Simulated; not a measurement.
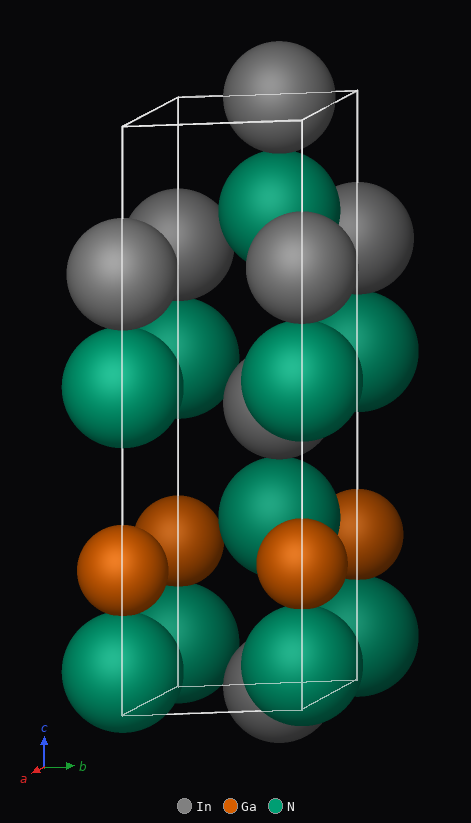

The structure above is drawn in space-filling style and viewed slightly off an axis. Atoms at the boundary of the conventional unit cell (the box) are drawn once for each face, edge or corner they touch. Cell: a = 3.491 Å, b = 3.491 Å, c = 11.366 Å, α = 90.00°, β = 90.00°, γ = 120.00°.

- The solid is In$_{3}$GaN$_{4}$.
- Its lattice is primitive hexagonal, its space group P3m1 (No. 156).
- Atoms per cell: 8 (3 In, 1 Ga, 4 N).
- Each In atom has four N in a tetrahedral arrangement at about 2.2 Å around it. Ga bonds to four N in a distorted tetrahedral arrangement at about 2.0 to 2.1 Å.

The structure was taken from a structure listed in the Materials Project. Earlier steps of the study may have refined or changed the cell and positions. An electronic-structure calculation with the program was run on it.

Run time: the PBE single point behind this (8 atoms in its input) needed 19 s on 2 threads of Intel Xeon Platinum 8259CL (Skylake/Cascade Lake), with a peak memory of 0.61 GiB. The host was shared with other jobs. The program was a development build.
